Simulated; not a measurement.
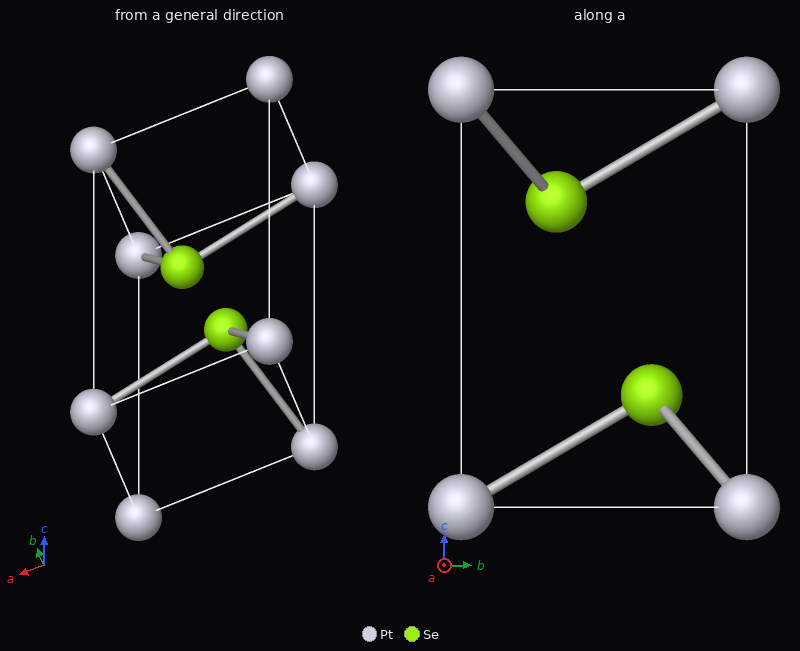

The image is a ball-and-stick drawing of a crystal, viewed from a general direction and along the a axis. One conventional unit cell is framed, with atoms on its boundary repeated.

The box has a = 3.77 Å, b = 3.77 Å, c = 4.76 Å, α = 90.00°, β = 90.00°, γ = 120.00°.

### What ratio of elements does the structure have?

PtSe2. The cell holds 1 Pt, 2 Se, counting shared atoms by their share.

### Name the space group.

P-3m1 (No. 164), with Pt on 1a and Se on 2d.

### Name the structure type.

Cadmium iodide (CdI₂, 1T) type.

### Give the coordination environment of Se.

Three Pt in a trigonal pyramidal arrangement at about 2.5 Å.

### How do the bonded atoms link up through the crystal?

The bonds build PtSe2 layers parallel to (001).

It derives from a structure as deposited in the Crystallography Open Database. It was relaxed with DFT PBE+D3(BJ), scalar-relativistic, plane waves, PAW under a constraint or pressure on the cell, so some stress remains.

Run time: the PBE+D3(BJ) cell relaxation behind this (3 atoms in its input) took 39 s (wall time) on one thread of AMD EPYC 9R45 (Zen 5), with a peak memory of 0.59 GiB. The host was shared with other jobs. The program was a development build.
